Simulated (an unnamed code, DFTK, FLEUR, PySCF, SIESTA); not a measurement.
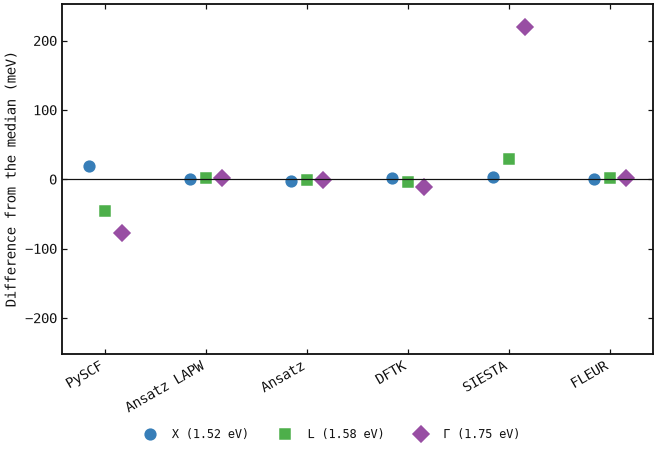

Lowest conduction level at each named k point, counted from the valence-band top at Γ, for zincblende GaP, space group F-43m (No. 216), 2 atoms in the primitive cell; cubic a = 5.451 Å. Six runs by five programs used PBEsol (no spin polarisation, no spin-orbit coupling) on the same cell and 8×8×8 k mesh. The plot shows each result less the median of the plane-wave and all-electron runs, which the legend gives.

Q: What spread should one expect between these programs?

A: The plane-wave and all-electron programs (unnamed code, FLEUR, DFTK and unnamed-code LAPW) agree within 12 meV at these points. PySCF departs by up to −77 meV (at Γ) and SIESTA departs by up to +220 meV (at Γ).

| program | kind | valence electrons | X (eV) | L (eV) | Γ (eV) |
| --- | --- | --- | --- | --- | --- |
| PySCF | local basis | 18 | 1.535 | 1.538 | 1.668 |
| unnamed-code LAPW | all-electron | – | 1.516 | 1.585 | 1.747 |
| unnamed code | plane waves | 18 | 1.514 | 1.582 | 1.744 |
| DFTK | plane waves | 18 | 1.518 | 1.580 | 1.735 |
| SIESTA | local basis | 18 | 1.519 | 1.613 | 1.965 |
| FLEUR | all-electron | – | 1.516 | 1.586 | 1.747 |

Settings. DZVP-MOLOPT-SR/GTH-PBE (potentials made for PBE), 8×8×8 k mesh in the self-consistent step, Fermi-Dirac smearing of 0.05 eV (PySCF 2.14.0). all-electron LAPW, Fermi-Dirac smearing of 0.05 eV (unnamed code). Unnamed-code PAW, 420 eV cutoff, Gaussian smearing of 0.05 eV (unnamed code). dojo.nc.sr.pbesol.v0_4_1.standard.upf (PBEsol), 1088 eV cutoff, Fermi-Dirac smearing of 0.05 eV (DFTK). PseudoDojo 0.4 standard (PBEsol files), Fermi-Dirac smearing of 0.05 eV (SIESTA). all-electron, Fermi-Dirac smearing of 0.05 eV (FLEUR MaX-R8.1 (later development tree)).

Measured GaP has its conduction bottom near X; the order of its valleys hangs on the functional and the volume. LDA, GGA and most meta-GGA functionals understate gaps. PySCF and SIESTA: the basis of atomic orbitals isn't converged, which shifts gaps and empty levels. The unnamed code: the PAW data sets were made with another functional. PySCF: the potentials were made for another functional.

Wall times with 2 atoms in the input: PBEsol single point in the unnamed code (2 runs), 1.1 to 10 s each on 1 to 2 threads. They ran on various Arm Neoverse and Intel Xeon processors. The times give a sense of scale. The hosts were shared with other jobs. The unnamed code was a development build.
